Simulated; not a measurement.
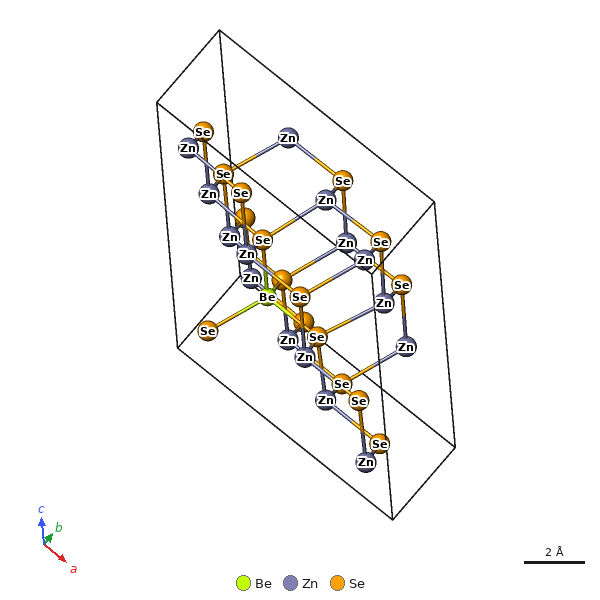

We look at a ball-and-stick model of the crystal slightly off an axis. The wireframe shows the supercell. The host is ZnSe, in a cell of 32 sites, and the cell is neutral.

> What kind of defect was put in?

Beryllium on a zinc site (a substitutional impurity). It is bonded to four Se in a tetrahedral arrangement at about 2.3 Å.

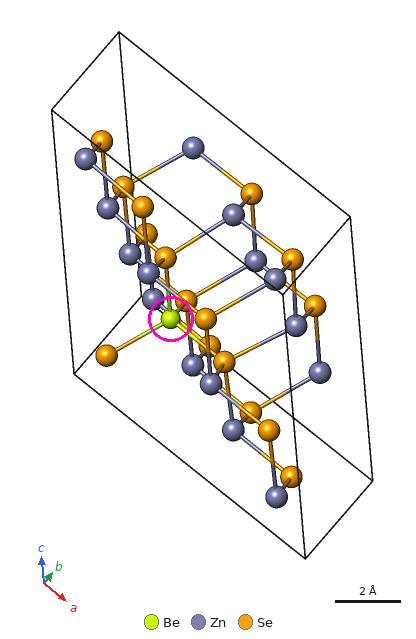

The same cell with a ring at the defect's site.

The atoms were relaxed in the host's cell with the program, DFT PBE, scalar-relativistic, plane waves, PAW.

The PBE relaxation behind this (32 atoms in its input) took 36 s of wall time on 8 threads of Arm Neoverse V1, with a peak memory of 2.2 GiB. The machine was shared with other jobs. The program was a development build.
